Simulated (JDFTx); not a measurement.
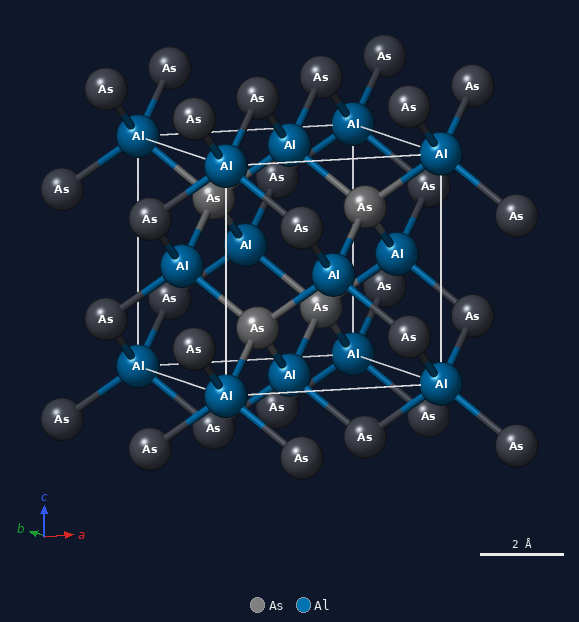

**Figure 1.** The structure as given in the input (ball-and-stick view of the cell 4 times as large as that of the calculation, set on its symmetry axes, seen slightly off an axis; neighbours outside the cell are drawn fainter). Near neighbours in the crystal (not all of them lie inside the picture): As has 4 Al at 2.45 Å; Al has 4 As at 2.45 Å.

# AlAs: band-structure run

The run: band-structure run of AlAs (2 atoms in the cell). Method and program: Kohn-Sham DFT of a periodic cell, PBE, spin-orbit coupling, PseudoDojo-FR-PBE-0.4-standard, no spin polarisation (JDFTx 1.7.0 (patched build)).

The structure derives from an entry of the Crystallography Open Database.

**Input file**
```
lattice \
    0.0000000000     5.3486808231     5.3486808231 \
    5.3486808231     0.0000000000     5.3486808231 \
    5.3486808231     5.3486808231     0.0000000000
coords-type Lattice
ion As     0.7500000000     0.7500000000     0.7500000000 1
ion Al     0.0000000000     0.0000000000     0.0000000000 1

ion-species pseudo/As.upf
ion-species pseudo/Al.upf
elec-cutoff 42 336
elec-ex-corr gga-PBE
elec-smearing Fermi 0.0018374661
elec-n-bands 30
spintype spin-orbit
electronic-minimize nIterations 30 energyDiffThreshold 1e-06
davidson-band-ratio 1.3
forces-output-coords Cartesian
include path.kpoints
symmetries none
fix-electron-density run.$VAR

dump-name bands.$VAR
dump End Ecomponents EigStats BandEigs Kpoints Forces
```

**File path.kpoints**
```
kpoint +0.0000000000 +0.0000000000 +0.0000000000 0.020000000000
kpoint +0.0714285714 +0.0000000000 +0.0714285714 0.020000000000
kpoint +0.1428571429 +0.0000000000 +0.1428571429 0.020000000000
kpoint +0.2142857143 +0.0000000000 +0.2142857143 0.020000000000
kpoint +0.2857142857 +0.0000000000 +0.2857142857 0.020000000000
kpoint +0.3571428571 +0.0000000000 +0.3571428571 0.020000000000
kpoint +0.4285714286 +0.0000000000 +0.4285714286 0.020000000000
kpoint +0.5000000000 +0.0000000000 +0.5000000000 0.020000000000
kpoint +0.5000000000 +0.0833333333 +0.5833333333 0.020000000000
kpoint +0.5000000000 +0.1666666667 +0.6666666667 0.020000000000
kpoint +0.5000000000 +0.2500000000 +0.7500000000 0.020000000000
kpoint +0.4375000000 +0.3125000000 +0.7500000000 0.020000000000
kpoint +0.3750000000 +0.3750000000 +0.7500000000 0.020000000000
kpoint +0.3281250000 +0.3281250000 +0.6562500000 0.020000000000
kpoint +0.2812500000 +0.2812500000 +0.5625000000 0.020000000000
kpoint +0.2343750000 +0.2343750000 +0.4687500000 0.020000000000
kpoint +0.1875000000 +0.1875000000 +0.3750000000 0.020000000000
kpoint +0.1406250000 +0.1406250000 +0.2812500000 0.020000000000
kpoint +0.0937500000 +0.0937500000 +0.1875000000 0.020000000000
kpoint +0.0468750000 +0.0468750000 +0.0937500000 0.020000000000
kpoint +0.0000000000 +0.0000000000 +0.0000000000 0.020000000000
kpoint +0.0833333333 +0.0833333333 +0.0833333333 0.020000000000
kpoint +0.1666666667 +0.1666666667 +0.1666666667 0.020000000000
kpoint +0.2500000000 +0.2500000000 +0.2500000000 0.020000000000
kpoint +0.3333333333 +0.3333333333 +0.3333333333 0.020000000000
kpoint +0.4166666667 +0.4166666667 +0.4166666667 0.020000000000
kpoint +0.5000000000 +0.5000000000 +0.5000000000 0.020000000000
kpoint +0.5250000000 +0.4500000000 +0.5250000000 0.020000000000
kpoint +0.5500000000 +0.4000000000 +0.5500000000 0.020000000000
kpoint +0.5750000000 +0.3500000000 +0.5750000000 0.020000000000
kpoint +0.6000000000 +0.3000000000 +0.6000000000 0.020000000000
kpoint +0.6250000000 +0.2500000000 +0.6250000000 0.020000000000
kpoint +0.5625000000 +0.2500000000 +0.6875000000 0.020000000000
kpoint +0.5000000000 +0.2500000000 +0.7500000000 0.020000000000
kpoint +0.5000000000 +0.2916666667 +0.7083333333 0.020000000000
kpoint +0.5000000000 +0.3333333333 +0.6666666667 0.020000000000
kpoint +0.5000000000 +0.3750000000 +0.6250000000 0.020000000000
kpoint +0.5000000000 +0.4166666667 +0.5833333333 0.020000000000
kpoint +0.5000000000 +0.4583333333 +0.5416666667 0.020000000000
kpoint +0.5000000000 +0.5000000000 +0.5000000000 0.020000000000
kpoint +0.4791666667 +0.4791666667 +0.5416666667 0.020000000000
kpoint +0.4583333333 +0.4583333333 +0.5833333333 0.020000000000
kpoint +0.4375000000 +0.4375000000 +0.6250000000 0.020000000000
kpoint +0.4166666667 +0.4166666667 +0.6666666667 0.020000000000
kpoint +0.3958333333 +0.3958333333 +0.7083333333 0.020000000000
kpoint +0.3750000000 +0.3750000000 +0.7500000000 0.020000000000
kpoint +0.6250000000 +0.2500000000 +0.6250000000 0.020000000000
kpoint +0.5833333333 +0.1666666667 +0.5833333333 0.020000000000
kpoint +0.5416666667 +0.0833333333 +0.5416666667 0.020000000000
kpoint +0.5000000000 +0.0000000000 +0.5000000000 0.020000000000
```

Launched with:
```bash
jdftx -c 1 -i bands.in -o bands.out
```

**What the program printed**
```
*************** JDFTx 1.7.0 (patched build) ***************

Input parsed successfully to the following command list (including defaults):
[... the input with its defaults ...]

---------- Initializing the Grid ----------
R =
[            0      5.34868      5.34868  ]
[      5.34868            0      5.34868  ]
[      5.34868      5.34868            0  ]
unit cell volume = 306.034
G =
[  -0.587358   0.587358   0.587358  ]
[   0.587358  -0.587358   0.587358  ]
[   0.587358   0.587358  -0.587358  ]
Minimum fftbox size, Smin = [  64  64  64  ]
Chosen fftbox size, S = [  64  64  64  ]

---------- Initializing tighter grid for wavefunction operations ----------
R =
[            0      5.34868      5.34868  ]
[      5.34868            0      5.34868  ]
[      5.34868      5.34868            0  ]
unit cell volume = 306.034
G =
[  -0.587358   0.587358   0.587358  ]
[   0.587358  -0.587358   0.587358  ]
[   0.587358   0.587358  -0.587358  ]
Minimum fftbox size, Smin = [  48  48  48  ]
Chosen fftbox size, S = [  48  48  48  ]

---------- Exchange Correlation functional ----------
Initalized PBE GGA exchange.
Initalized PBE GGA correlation.

---------- Setting up pseudopotentials ----------
Width of ionic core gaussian charges (only for fluid interactions / plotting) set to 0

Reading pseudopotential file 'pseudo/As.upf':
  'As' pseudopotential, 'PBE' functional
  Generated using ONCVPSP code by D. R. Hamann
  15 valence electrons, 5 orbitals, 10 projectors, 1001 radial grid points, with lMax = 2
    3D    l: 2   occupation:  6.0   eigenvalue: -1.482453
    3D    l: 2   occupation:  4.0   eigenvalue: -1.509224
    4S    l: 0   occupation:  2.0   eigenvalue: -0.532523
    4P    l: 1   occupation:  2.0   eigenvalue: -0.187649
    4P    l: 1   occupation:  1.0   eigenvalue: -0.197670
  Core radius for overlap checks: 1.74 bohrs.

Reading pseudopotential file 'pseudo/Al.upf':
  'Al' pseudopotential, 'PBE' functional
  Generated using ONCVPSP code by D. R. Hamann
  3 valence electrons, 3 orbitals, 10 projectors, 1001 radial grid points, with lMax = 2
    3S    l: 0   occupation:  2.0   eigenvalue: -0.284905
    3P    l: 1   occupation:  0.7   eigenvalue: -0.099465
    3P    l: 1   occupation:  0.3   eigenvalue: -0.100064
  Core radius for overlap checks: 1.74 bohrs.

Initialized 2 species with 2 total atoms.

Folded 50 k-points by 1x1x1 to 50 k-points.

---------- Setting up k-points, bands, fillings ----------
No reducable k-points.
Computing the number of bands and number of electrons
Calculating initial fillings.
nElectrons:  18.000000   nBands: 30   nStates: 50

----- Setting up reduced wavefunction bases (one per k-point) -----
average nbasis = 3975.440 , ideal nbasis = 3978.671

---------- Setting up ewald sum ----------
Optimum gaussian width for ewald sums = 2.429278 bohr.
Real space sum over 1331 unit cells with max indices [  5  5  5  ]
Reciprocal space sum over 2197 terms with max indices [  6  6  6  ]

---------- Allocating electronic variables ----------
Reading n from file 'run.n' ... done
Initializing wave functions:  linear combination of atomic orbitals
Note: number of bands (30) exceeds available atomic orbitals (26)

----------- Band structure minimization -------------
Minimization will be done independently for each quantum number.

---- Minimization of quantum number:     0  [ +0.0000000 +0.0000000 +0.0000000 ]  0.020000000 ----
BandDavidson: Iter:   0  Eband: -0.041097160993253
BandDavidson: Iter:   1  Eband: -0.071834117261533  dEband: -3.073696e-02
BandDavidson: Iter:   2  Eband: -0.076347811735192  dEband: -4.513694e-03
BandDavidson: Iter:   3  Eband: -0.078306597141386  dEband: -1.958785e-03
[... 778 lines of inner loops ...]
BandDavidson: Iter:  10  Eband: -0.066867125431381  dEband: -1.173699e-06
BandDavidson: Iter:  11  Eband: -0.066867698661560  dEband: -5.732302e-07
BandDavidson: Converged (dEband<1.000000e-06)
	FillingsUpdate:  mu: +0.267917861  nElectrons: 18.000000

Dumping 'bands.eigStats' ...
	eMin: -1.042425 at state 20 ( [ +0.000000 +0.000000 +0.000000 ] spin 0 )
	HOMO: +0.242593 at state 20 ( [ +0.000000 +0.000000 +0.000000 ] spin 0 )
	mu  : +0.267918
	LUMO: +0.291844 at state 7 ( [ +0.500000 +0.000000 +0.500000 ] spin 0 )
	eMax: +0.704028 at state 49 ( [ +0.500000 +0.000000 +0.500000 ] spin 0 )
	HOMO-LUMO gap: +0.049251
	Optical gap  : +0.071636 at state 20 ( [ +0.000000 +0.000000 +0.000000 ] spin 0 )
Done!
```

**Summary**

```csv
quantity,value
outcome,converged
space group (tolerance 0.01 Å),F-43m (216)
electrons treated,18
gap on the band path,1.34 eV
hardware,"1 thread of Intel Xeon (Granite Rapids), 16 GiB of memory available, shared host"
wall time,1.9 min
peak memory,0.28 GiB
```
